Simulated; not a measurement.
## KTaO₃: 6 runs along one coordinate

System: KTaO₃ (R-3m, 5 atoms in the cell).
Method: DFT, PBE, all-electron PAW with datasets made for the crystal, scalar-relativistic, no spin polarisation.

The 6 runs differ only in the geometry, by a strain of the cell at fixed fractional positions. Against run 4, the strain is εxx = −0.01 η, εxy = η, εxz = η, εyy = −0.01 η, εyz = η and εzz = −0.01 η. The structure derives from an entry of the Crystallography Open Database.

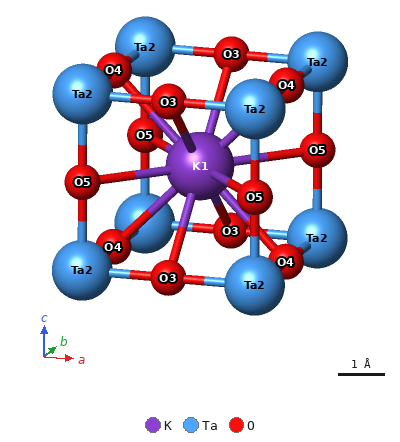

Figure 1. The structure of run 4 (ball-and-stick view of the cell of the calculation, seen slightly off an axis; atoms are numbered from 1 in the order of the input).

**Input of run 4**
```yaml
crystal:
  lattice:
    - [3.9883, 0.0199415, 0.0199415]
    - [0.0199415, 3.9883, 0.0199415]
    - [0.0199415, 0.0199415, 3.9883]
  atoms:
    - { symbol: K, position: [0.5, 0.5, 0.5] }
    - { symbol: Ta, position: [0.0, 0.0, 0.0] }
    - { symbol: O, position: [0.5, 0.0, 0.0] }
    - { symbol: O, position: [0.0, 0.5, 0.0] }
    - { symbol: O, position: [0.0, 0.0, 0.5] }
kpoints:
  mp_grid: { grid: [5, 5, 5] }
scf:
  occupations: { method: fermi_dirac, width: 0.01 }
hamiltonian:
  xc: pbe
  pseudopotentials: { kind: all_electron, datasets: crystal }
output:
  forces: true
  stress: true
  eigenvalues: true
  efg: { contact_densities: true }
```

Command:
```bash
dft run input.yaml --threads 2 --pin off --max-ram 6144MiB --backend cpu --events-out ev --progress --plain --runs-dir out
```

Run 2 differs from it as follows:
```diff
-    - [3.9883, 0.0199415, 0.0199415]
-    - [0.0199415, 3.9883, 0.0199415]
-    - [0.0199415, 0.0199415, 3.9883]
+    - [3.9883, -0.039883, -0.039883]
+    - [-0.039883, 3.9883, -0.039883]
+    - [-0.039883, -0.039883, 3.9883]
```

**Results, with one run withheld**

| run | strain parameter η (%) | free energy per atom, from the lowest run given (meV) | pressure (GPa) | gap on the mesh (eV) |
| --- | --- | --- | --- | --- |
| 1 | −1.9901 | 9.96 | 5.59 | 2.21 |
| 2 | −1.4926 | ? | ? | ? |
| 3 | −0.9951 | 0.01 | 5.50 | 2.30 |
| 4 | 0.0000 | 0.00 | 5.50 | 2.32 |
| 5 | 0.4975 | 3.64 | 5.53 | 2.29 |
| 6 | 0.9951 | 9.68 | 5.59 | 2.26 |

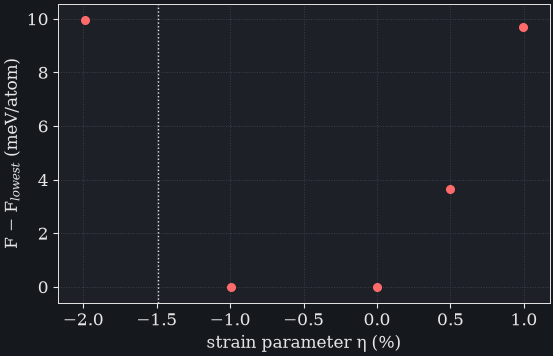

Figure 2. Free energy per atom of the runs given; the dotted line marks run 2.

Fit the runs given and predict run 2.

A cubic polynomial in the coordinate, fitted to the 5 runs given, misses them by under 0.01 meV per atom. With x = η + 0.2985, it reads F = −1.027 + 1.966 x + 4.9317 x² − 0.041406 x³ (meV per atom). At run 2 it gives 3.73 meV per atom, and the run itself gives 3.73. The fit has its minimum at η = −0.4973 %. The gap on the mesh lies between 2.21 eV (run 1) and 2.32 eV (run 4); run 2 has 2.26 eV. These are gaps of this functional on this mesh, which can miss the band edges; they aren't the measured gap.

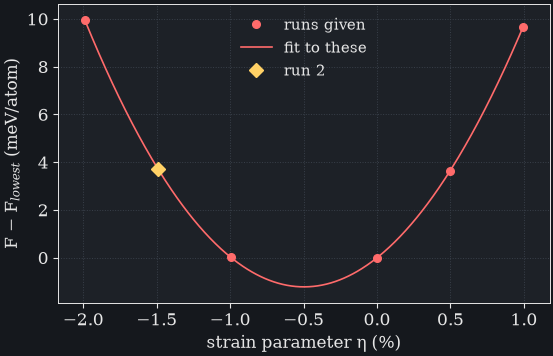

Figure 3. The fit and the withheld run.

**Output, shortened to warnings, some set-up lines, iterations and results (run 2)**
```
Basis set: ecut = 540 eV, 1815 PW (Γ), exchange–correlation on 64×64×64 points (8 copies of the dense FFT grid, shifted against one another)
Symmetry: 12 space group operations
k-points: 19 of 125
Initial density: superposition of atomic densities (neutral atoms: chi_scale 0, normalization atom)
[...]
SCF iter   1: F=—  HF=-447112.990964 eV  |F-HF|=—  |Δ(HF+E_count)|=         —  Δρ=2.14e-1  dr2=2.99e1  ethr=5.61e-2  ⟨swp⟩=2.0  Hψ=3080  notcnv=0
SCF iter   2: F=—  HF=-447105.009967 eV  |F-HF|=—  |Δ(HF+E_count)|=    7.98e0  Δρ=6.80e-2  dr2=1.10e0  ethr=2.03e-3  ⟨swp⟩=3.1  Hψ=2908  notcnv=0  defer=2
SCF iter   3: F=—  HF=-447104.726221 eV  |F-HF|=—  |Δ(HF+E_count)|=   2.84e-1  Δρ=3.29e-2  dr2=3.57e-1  ethr=2.03e-3  ⟨swp⟩=3.2  Hψ=1295  notcnv=0  defer=14
SCF iter   4: F=—  HF=-447104.681369 eV  |F-HF|=—  |Δ(HF+E_count)|=   4.49e-2  Δρ=8.18e-3  dr2=2.59e-2  ethr=6.62e-4  ⟨swp⟩=4.4  Hψ=1581  notcnv=0  defer=36
SCF iter   5: F=—  HF=-447104.680502 eV  |F-HF|=—  |Δ(HF+E_count)|=   8.67e-4  Δρ=2.32e-3  dr2=3.32e-3  ethr=4.80e-5  ⟨swp⟩=4.5  Hψ=1856  notcnv=0  defer=12
SCF iter   6: F=—  HF=-447104.682090 eV  |F-HF|=—  |Δ(HF+E_count)|=   1.59e-3  Δρ=7.47e-4  dr2=4.02e-4  ethr=6.14e-6  ⟨swp⟩=4.6  Hψ=1550  notcnv=0  defer=22
SCF iter   7: F=—  HF=-447104.682181 eV  |F-HF|=—  |Δ(HF+E_count)|=   9.17e-5  Δρ=2.61e-4  dr2=5.12e-5  ethr=7.44e-7  ⟨swp⟩=3.9  Hψ=1579  notcnv=0  defer=6
SCF iter   8: F=—  HF=-447104.682116 eV  |F-HF|=—  |Δ(HF+E_count)|=   6.53e-5  Δρ=6.20e-5  dr2=2.56e-6  ethr=9.47e-8  ⟨swp⟩=3.2  Hψ=1411  notcnv=0  defer=3
SCF iter   9: F=-447104.682117 eV  HF=-447104.682117 eV  |F-HF|=1.80e-8  |Δ(HF+E_count)|=   1.11e-6  Δρ=9.89e-6  dr2=6.57e-8  ethr=4.74e-9  ⟨swp⟩=3.1  Hψ=1379  notcnv=0  …
SCF 1 converged in 9 iterations: F = -447104.682118 eV  dr2 = 6.57e-8
  Residual-converged pass: ⟨swp⟩=4.7  Hψ=1949  notcnv=0  max |occ|·‖R‖ = 6.4e-6 eV (tolerance 6.7e-6 eV)  dr2=6.29e-8  dr2_onsite=7.03e-8  max |Δocc| = 0.0e0
SCF converged after 9 iterations
Free energy (F): -447104.682118 eV
Harris-Foulkes:  -447104.682118 eV  (|F-HF|=1.80e-8)
Internal energy: -447104.682118 eV  (E = F + TS)
E sigma→0 (E₀):  -447104.682118 eV
Past the cutoff: the bands carry plane waves up to 1.75 times it, of which those up to 1.5 times it add -0.000159 eV an atom, each by itself; the spheres take 0.000119 eV an atom off the energy for waves past 1.75 times it
By the cutoff:   a pressure is off by up to 0.006 GPa (1.2 times the spheres' own share and the shells' term, over an atom's volume, and 0.004 GPa: a bound that held against runs at twice the plane waves)
Past the cutoffs: a stress includes 0.0015 GPa for waves and charges beyond them, in addition to the slope of what the spheres take
In the spheres:  the bands' charges fall short by 4.2e-7 e at most (sound up to 1e-3)
Fermi energy:    11.826228 eV
--- Per-component energies (eV) ---
  E_band       = -289.627311
  E_kinetic    = 999.871650
  E_local      = -8529.948471  (includes V_loc(G=0)·N_el)
  E_nonlocal   = -1281.685255
  E_hartree    = 4001.320810
  E_xc         = -391.757446
  E_vxc        = -509.055347  (∫ρ·V_xc dr)
  E_paw        = -454518.673663  (= ΣΔE_a)
  E_vpaw       = -17730.441810  (= ΣTr[D̂ρ^β])
  E_ewald      = -6142.818991
  E_smearing   = -0.000000  (= −TS)
  E_closure    = 18759.009249  (closes the sum)
  Σ components = -447104.682118   (vs F -447104.682118, Δ=0.00e0)
  The terms above E_closure are by the made datasets' own strengths, without shells solved beside the bands.
--- Forces (eV/Å), atoms counted from 1 ---
  atom   1  K      0.00000000    -0.00000000     0.00000000
  atom   2  Ta    -0.00000000     0.00000000    -0.00000000
  atom   3  O      0.00000000    -0.00000000     0.00000000
  atom   4  O      0.00000000    -0.00000000    -0.00000000
  atom   5  O      0.00000000     0.00000000     0.00000000
  max |Σ_I F_I| component: 1.75e-29 eV/Å
--- Stress (GPa, compression-positive) ---
        5.533230       2.016004       2.016004
        2.016004       5.533230       2.016004
        2.016004       2.016004       5.533230
  P = ⅓ Tr σ = 5.5332 GPa (55.332 kbar)
--- PAW observables at the nuclei: V_zz in 10²¹ V/m², potentials from the cell's mean, atoms counted from 1 ---
  atom   1  K  V_zz =    -0.277670   η = 0.0000   by run symmetry: allowed
            electrostatic potential = -2072.023072 V   contact ρ = 34807.536448 e/Å³
  atom   2  Ta V_zz =    +5.075264   η = 0.0000   by run symmetry: allowed
[...]
```

The program warns: the field gradients leave out spin–orbit coupling. Spin–orbit coupling is left out, which matters for Ta.

Run times: 6 timed runs behind this (inputs of 5 atoms) took 6 to 8.9 s of wall time each (median 6.9 s), on 2 threads of Intel Xeon 6975P-C (Granite Rapids). The hosts were shared, and the program was a development build.
